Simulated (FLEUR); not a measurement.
**Energy of MgS along an even scaling of the cell**

System: MgS (P6₃mc, 4 atoms in the cell).
Method: Kohn-Sham DFT of a periodic cell, PBE, all-electron, no spin polarisation (FLEUR MaX-R8.1 (later development tree)).

The 7 runs differ only in the geometry, by an even scaling of the cell at fixed fractional positions. The structure derives from a Materials Project entry.

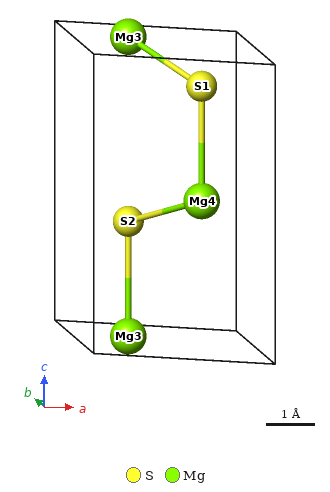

Figure 1. The structure of run 4 (ball-and-stick view of the cell of the calculation, seen slightly off an axis; atoms are numbered from 1 in the order of the input).

## Input of run 4
```
<?xml version="1.0" encoding="UTF-8" standalone="no"?>
<fleurInput fleurInputVersion="0.39">
   <comment>
      MgS                                                                                                 
   </comment>
   <calculationSetup>
      <cutoffs Kmax="4.71" Gmax="14.6" GmaxXC="14.6" numbands="0"/>
      <scfLoop itmax="60" minDistance="0.00001" maxIterBroyd="15" imix="Anderson" alpha="0.05" precondParam="0.0" spinf="2.0" sdNocoIR="T"/>
      <coreElectrons ctail="T" frcor="F" kcrel="0" coretail_lmax="0"/>
      <xcFunctional name="pbe" relativisticCorrections="F"/>
      <magnetism jspins="1"/>
      <soc l_soc="F" theta="0.0" phi="0.0" spav="F"/>
      <expertModes spex="0" secvar="F"/>
      <geometryOptimization l_f="T" forcealpha="1.0" forcemix="BFGS" epsdisp="0.0005" epsforce="0.0002"/>
      <ldaU l_linMix="F" mixParam="0.05" spinf="1.0"/>
   </calculationSetup>
   <cell>
      <bzIntegration valenceElectrons="32.0" mode="hist" fermiSmearingEnergy="0.00183747">
         <kPointListSelection listName="default-1"/>
         <!-- k-points included here -->
         <xi:include xmlns:xi="http://www.w3.org/2001/XInclude" href="kpts.xml"> </xi:include>
      </bzIntegration>
      <!-- symmetry operations included here -->
      <xi:include xmlns:xi="http://www.w3.org/2001/XInclude" href="sym.xml"> </xi:include>
      <bulkLattice scale="1.0">
         <bravaisMatrix>
            <row-1>    7.6243313650264879     0.0000000000000000     0.0000000000000000</row-1>
            <row-2>   -3.8121656825132439     6.6028646490463272     0.0000000000000000</row-2>
            <row-3>    0.0000000000000000     0.0000000000000000    12.1552743530585357</row-3>
         </bravaisMatrix>
      </bulkLattice>
   </cell>
   <atomSpecies>
      <species name="Sulfur (S)" element="S" atomicNumber="16">
         <mtSphere radius="2.08" gridPoints="707" logIncrement="0.016"/>
         <atomicCutoffs lmax="9" lnonsphr="7"/>
         <electronConfig flipSpins="F">
            <coreConfig>(1s1/2) (2s1/2) (2p1/2) (2p3/2)</coreConfig>
            <valenceConfig>(3s1/2) (3p1/2) (3p3/2)</valenceConfig>
            <stateOccupation state="(3p1/2)" spinUp="0.666667" spinDown="0.666667"/>
            <stateOccupation state="(3p3/2)" spinUp="1.333333" spinDown="1.333333"/>
         </electronConfig>
         <energyParameters s="3" p="3" d="3" f="4"/>
         <lo type="SCLO" l="0" n="3" eDeriv="2"/>
         <lo type="SCLO" l="1" n="3" eDeriv="2"/>
         <lo type="SCLO" l="2" n="3" eDeriv="2"/>
         <lo type="SCLO" l="3" n="4" eDeriv="2"/>
      </species>
      <species name="Magnesium (Mg)" element="Mg" atomicNumber="12">
         <mtSphere radius="2.08" gridPoints="707" logIncrement="0.016"/>
         <atomicCutoffs lmax="9" lnonsphr="7"/>
         <electronConfig flipSpins="F">
            <coreConfig>(1s1/2)</coreConfig>
            <valenceConfig>(2s1/2) (2p1/2) (2p3/2) (3s1/2)</valenceConfig>
         </electronConfig>
         <energyParameters s="3" p="2" d="3" f="4"/>
         <lo type="SCLO" l="0" n="2" eDeriv="0"/>
         <lo type="HELO" l="1" n="3" eDeriv="0"/>
         <lo type="HELO" l="1" n="3" eDeriv="1"/>
         <lo type="SCLO" l="2" n="3" eDeriv="2"/>
         <lo type="SCLO" l="3" n="4" eDeriv="2"/>
      </species>
   </atomSpecies>
   <atomGroups>
      <atomGroup species="Sulfur (S)">
         <relPos label="                   1">-1.000/3.000 1.000/3.000 -.1207558500</relPos>
         <relPos label="                   2">1.000/3.000 -1.000/3.000 .3792441500</relPos>
         <force calculate="T" relaxXYZ="TTT"/>
      </atomGroup>
      <atomGroup species="Magnesium (Mg)">
         <relPos label="                   3">1.000/3.000 -1.000/3.000 -.0042451500</relPos>
         <relPos label="                   4">-1.000/3.000 1.000/3.000 .4957548500</relPos>
         <force calculate="T" relaxXYZ="TTT"/>
      </atomGroup>
   </atomGroups>
   <output dos="F" band="F" slice="F">
      <checks vchk="F" cdinf="F"/>
      <bandDOS minEnergy="-.5*Htr" maxEnergy="0.5*Htr" sigma="0.015" storeEVData="T"/>
      <vacuumDOS vacdos="F" integ="F" star="F" nstars="0" locx1="0.0" locy1="0.0" locx2="0.0" locy2="0.0" nstm="0" tworkf="0.0"/>
      <unfoldingBand unfoldBand="F" supercellX="1" supercellY="1" supercellZ="1"/>
      <plotting iplot="0" polar="F">
         <plot TwoD="T" vec1="  1.0  0.0  0.0" vec2="  0.0  1.0  0.0" vec3="  0.0  0.0  1.0" zero="  0.0  0.0  0.0" file="plot"/>
      </plotting>
      <chargeDensitySlicing numkpt="0" minEigenval="0.0" maxEigenval="0.0" nnne="0" pallst="F"/>
      <specialOutput eonly="F"/>
      <moessbauerParams electricFieldGradient="T" isomerShift="T" coreHyperfine="T" valenceHyperfine="T"/>
      <magneticCircularDichroism mcd="F" energyLo="-10.0" energyUp="0.0"/>
   </output>
  <!-- We include the file relax.xml here to enable relaxations (see documentation) -->
  <xi:include xmlns:xi="http://www.w3.org/2001/XInclude" href="relax.xml"> <xi:fallback/> </xi:include>
</fleurInput>
```

Command:
```bash
inpgen -f crystal.txt -profile fastHighL; fleur_MPI
```

Run 6 has the same physical settings and fractional positions; its lattice vectors (Å) are:
```
   4.087716    0.000000    0.000000
  -2.043858    3.540066    0.000000
   0.000000    0.000000    6.516939
```

## Results, with one run withheld

| run | volume per atom (Å³) | free energy per atom, from the lowest run given (meV) | gap on the mesh (eV) |
| --- | --- | --- | --- |
| 1 | 21.309 | 27.32 | 3.75 |
| 2 | 21.763 | 14.71 | 3.64 |
| 3 | 22.216 | 6.20 | 3.54 |
| 4 | 22.670 | 1.41 | 3.44 |
| 5 | 23.123 | 0.00 | 3.34 |
| 6 | 23.576 | ? | ? |
| 7 | 24.030 | 6.03 | 3.15 |

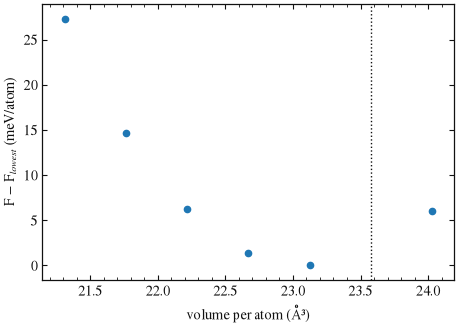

Figure 2. Free energy per atom of the runs given; the dotted line marks run 6.

Fit the runs given and predict run 6.

A cubic polynomial in V^(−2/3) (the Birch–Murnaghan form), fitted to the 6 runs given, misses them by at most 0.01 meV per atom. With x = V^(−2/3) − 0.12551 Å⁻², it reads F = 2.8948 + 2614.8 x + 5.8851e+05 x² − 65447 x³ (meV per atom). At run 6 it gives 1.62 meV per atom, and the run itself gives 1.64. The fit has its minimum at 23.100 Å³ per atom, where V d²F/dV² gives 55.2 GPa. Cell shape and fractional positions are held, so this is the stiffness under even scaling; the relaxed bulk modulus wasn't computed. The gap on the mesh goes, without turning, from 3.75 eV in run 1 to 3.15 eV in run 7; run 6 has 3.24 eV. These are gaps of this functional on this mesh, which can miss the band edges; they aren't the measured gap.

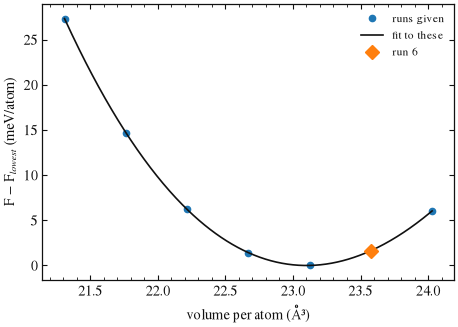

Figure 3. The fit and the withheld run.

## Output (run 6)
```
Welcome to FLEUR        (www.flapw.de)
      MaX-Release 8.1          (www.max-centre.eu)

 ========== k-point set info ==========
 Selected k-point list: default-1
 k-point list type: mesh
 8 x 8 x 4
 Number of k points: 30

 ------------Calculation Setup---------------------------
 Number of MPI-tasks      :            1
 Number of PE/node        :            1
 Number of OMP-threads    :            1
 Most efficient MPI parallelization for:
           1           2           3           5           6          10          15          30
 Additional eigenvalue parallelization possible
 Number of basis functions:         1280
 Approximate size of matrices (H+S) per k-point:         0.049 GB
 --------------------------------------------------------

 Iteration:     1   Distance:       7.39569081 me/bohr^3

 Iteration:     2   Distance:       6.65465818 me/bohr^3

 Iteration:     3   Distance:       2.84061909 me/bohr^3

 Iteration:     4   Distance:       1.00588113 me/bohr^3

 Iteration:     5   Distance:       0.52175560 me/bohr^3

 Iteration:     6   Distance:       0.17649023 me/bohr^3

 Iteration:     7   Distance:       0.05998537 me/bohr^3

 Iteration:     8   Distance:       0.01955665 me/bohr^3

 Iteration:     9   Distance:       0.01478543 me/bohr^3

 Iteration:    10   Distance:       0.00202782 me/bohr^3

 Iteration:    11   Distance:       0.00149434 me/bohr^3

 Iteration:    12   Distance:       0.00022074 me/bohr^3

 Iteration:    13   Distance:       0.00008364 me/bohr^3

 Iteration:    14   Distance:       0.00004121 me/bohr^3

 Iteration:    15   Distance:       0.00000584 me/bohr^3

 ********************************************************************
 Run finished successfully
 Stop message:
   all done
 ********************************************************************
```

Wall time of the runs with 4 atoms in the input: PBE equation of state (6 runs), 9.8 to 13 min each; PBE single point, 13 min. They ran on one thread of Arm Neoverse V1. Each time covers all that its run computed. The hosts were shared, so the times are rough.
